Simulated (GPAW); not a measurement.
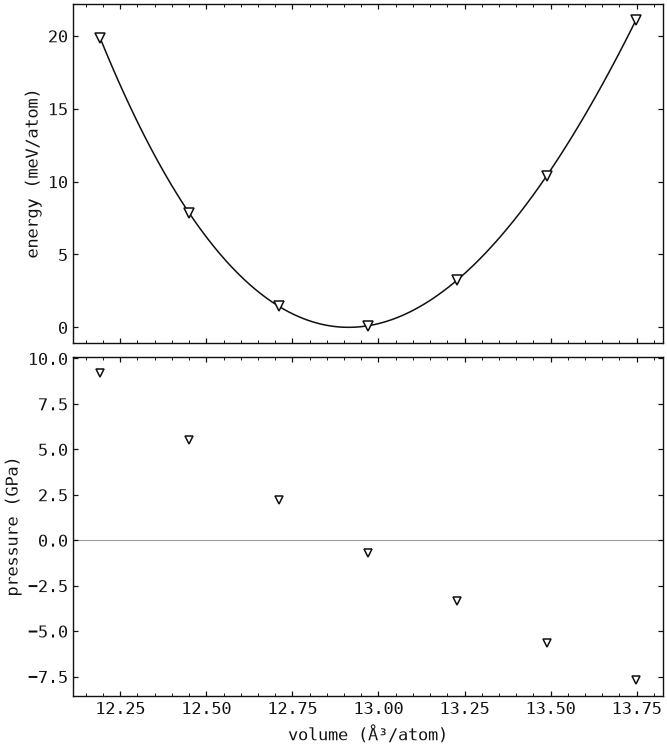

The picture above shows the energy and pressure against volume for CdO, space group Fm-3m (No. 225).

Cell as given: a = 3.323 Å, b = 3.323 Å, c = 3.323 Å, α = 60.00°, β = 60.00°, γ = 60.00°; 2 atoms.

Method: PAW DFT in plane waves, on a grid or in atomic orbitals, no spin polarisation; energies at scaled volumes of the given cell, shape and fractions fixed, counted from the fit's minimum, third-order Birch-Murnaghan fit (GPAW 26.7.0). Level: AM05.

- k mesh: 8×8×8
- occupations: Fermi–Dirac
- smearing width: 0.05 eV
- potentials: PAW data sets made by gpaw setup for the functional
- wave cutoff: 800 eV
- program settings: basis pw

> How stiff is the solid, and where is its volume at rest?

A third-order Birch–Murnaghan fit gives V0 = 12.91 Å³/atom, B0 = 141 GPa and B′ = 4.8.

> Read off the course of the pressure.

It falls from 9.21 GPa at volume 12.19 Å³/atom to −7.71 GPa at 13.75 Å³/atom, and changes sign near 12.90 Å³/atom.

Timing: the AM05 equation of state behind this (2 atoms in its input) took 2.1 min (wall time) on one thread of Arm Neoverse V1. The host was shared with other jobs, which can slow a run.
